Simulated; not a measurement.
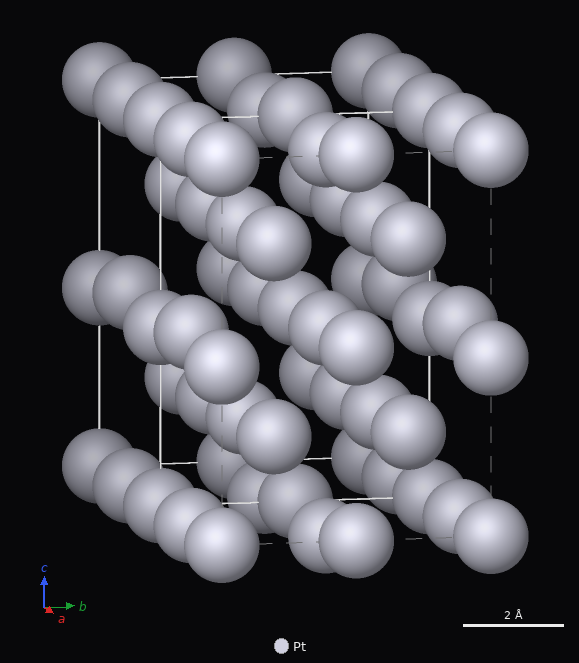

Spheres-only drawing of the structure, looking slightly off an axis. The solid frame is a single conventional unit cell within a 2×1×1 block. Cell: a = 5.541 Å, b = 5.541 Å, c = 7.836 Å, α = 90.00°, β = 90.00°, γ = 90.00°.

The element is platinum. The symmetry is that of I4mm (No. 107), on a body-centred tetragonal lattice. The cell holds 16 atoms.

The model was built from a measured structure from the Crystallography Open Database. The cell was then strained or its atoms displaced on purpose. A calculation with the program used it as input.

At this level of theory the run's own cell isn't at rest (force components up to 4.2 eV/Å), so its distances can differ from those at equilibrium, the more so the softer the solid.

Cost: the PBEsol single point behind this (8 atoms in its input) took 4 min of wall time on one thread of Intel Xeon at 2.5 GHz (Skylake/Cascade Lake), with a peak memory of 1.7 GiB. The host was shared, so the time is rough. The program was a development build.
